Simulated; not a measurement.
**A Fermi-surface study of TiTe in space group P6_3/mmc**

```
CELL_PARAMETERS angstrom
3.84200 0.00000 0.00000
-1.92100 3.32727 0.00000
0.00000 0.00000 6.40300
ATOMIC_POSITIONS crystal
Ti 0.00000 0.00000 0.00000
Ti 0.00000 0.00000 0.50000
Te 0.33333 0.66667 0.25000
Te 0.66667 0.33333 0.75000
```

These are results of DFT PBE, scalar-relativistic, plane waves, PAW; levels and slopes on a dense k mesh at the converged density, not measurements. No spin polarisation. k mesh for the levels: 36×36×16. Cell and positions as given, without relaxation (residual pressure 8 GPa).

Part 1: The sheets

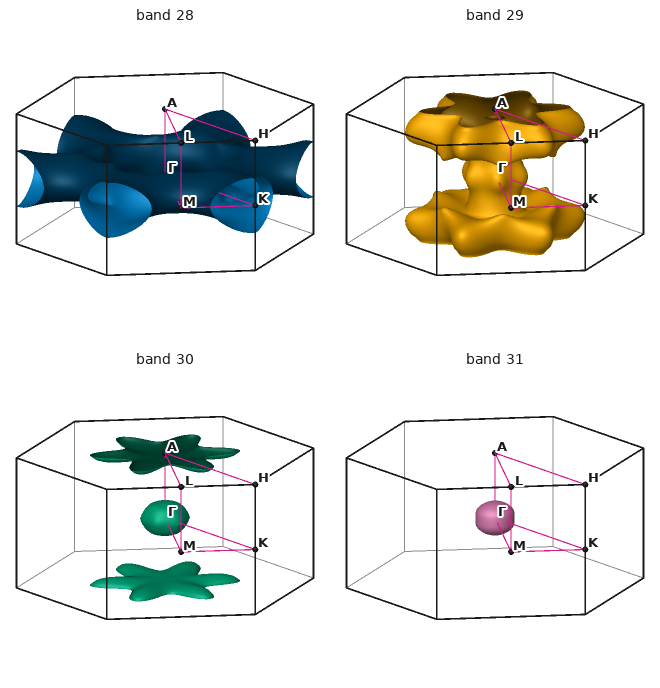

Fermi surface of this crystal. Each panel holds one band. The brighter face of a sheet looks towards empty states.

Q: What does each sheet look like, and where are the electron and hole pockets?

A: Four bands cross the Fermi level; this is a three-dimensional metal.

Band 28: an open sheet between a filled part that runs through the repeated zones in all directions and an empty one that does so in two.
Band 29: one open electron tube parallel to Γ–A and specks under 0.04 % of the zone, which the mesh doesn't resolve and which may come from the interpolation.
Band 30: one electron pocket centred at A (1.5 % of the zone) and one electron pocket centred at Γ (0.52 % of the zone).
Band 31: one electron pocket centred at Γ (0.39 % of the zone).
A pocket cut by a face of the zone is counted once with the part on the opposite face.
The shape of the surface of band 29 changes its kind within 0.04 eV of this level, so small parts may appear, vanish, join or separate.

Q: How large are the density of states and the plasma frequency?

A: The density of states at the Fermi level is 4.3 states/eV per primitive cell. The intraband plasma frequencies along the cartesian axes x, y and z of the cell as given are 2.6, 2.6 and 4.1 eV.

Part 2: Cuts and bands

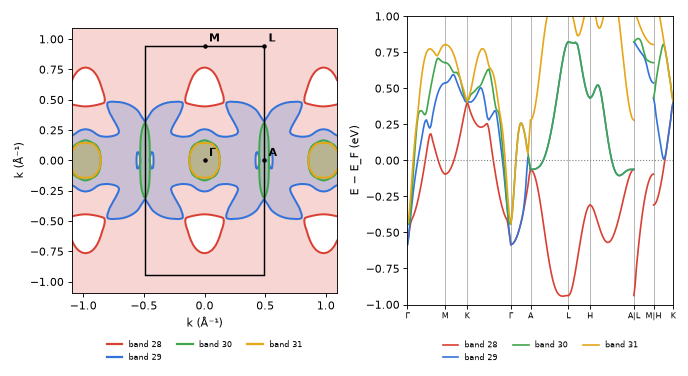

This crystal: cut through the Fermi surface in the plane through Γ, A and M, filled states shaded, and the bands that cross the Fermi level.

Q: Give each band's level at the labelled points, in eV from the Fermi level.

A:
```json
{"band": "band 28", "Γ": "−0.58", "A": "−0.06", "K": "+0.41", "H": "−0.31", "M": "−0.10", "L": "−0.94"}
{"band": "band 29", "Γ": "−0.58", "A": "−0.06", "K": "+0.41", "H": "+0.43", "M": "+0.54", "L": "+0.82"}
{"band": "band 30", "Γ": "−0.44", "A": "−0.06", "K": "+0.41", "H": "+0.43", "M": "+0.68", "L": "+0.82"}
{"band": "band 31", "Γ": "−0.44", "A": "+0.28", "K": "+0.41", "H": "above", "M": "+0.80", "L": "above"}
```

Negative values are filled states; "above" and "below" lie outside the plotted window.

Part 3: Speeds

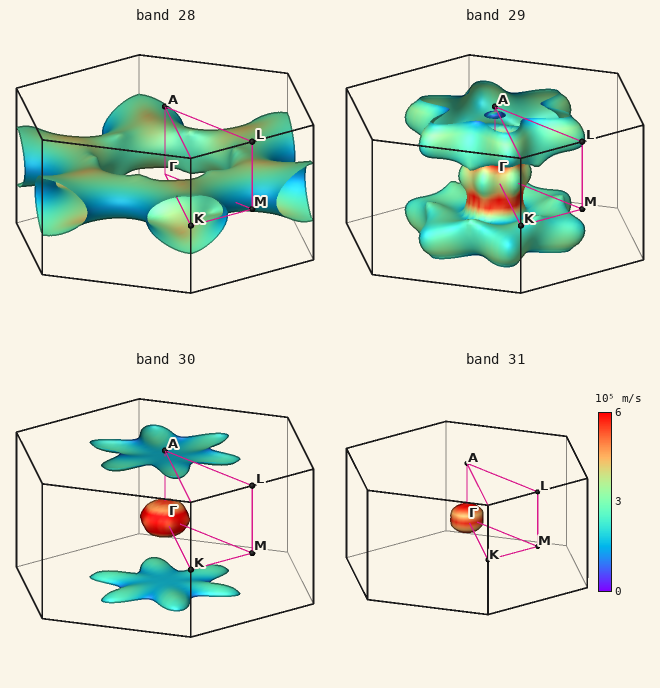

Fermi surface of this crystal, coloured by the Fermi speed.

Q: How fast are the electrons on each sheet?

A: Band 28: 1.5 to 3.8 × 10⁵ m/s over most of the sheet, 2.6 × 10⁵ m/s on average over states. Band 29: 1.7 to 5.6 × 10⁵ m/s over most of the sheet, 2.7 × 10⁵ m/s on average over states. Band 30: 1.4 to 5.9 × 10⁵ m/s over most of the sheet, 2.6 × 10⁵ m/s on average over states. Band 31: 4.4 to 6.0 × 10⁵ m/s over most of the sheet, 5.0 × 10⁵ m/s on average over states.

Spin-orbit coupling is left out; with Te it can split, shift or remove sheets. A magnetic state wasn't tried and may lie lower. Necks and pockets thinner than about two mesh steps aren't resolved, so separate pockets may in truth be joined.

Cost: 2.7 min on 1 thread of Arm Neoverse V1, with other jobs on the host, peak memory 1.5 GiB.
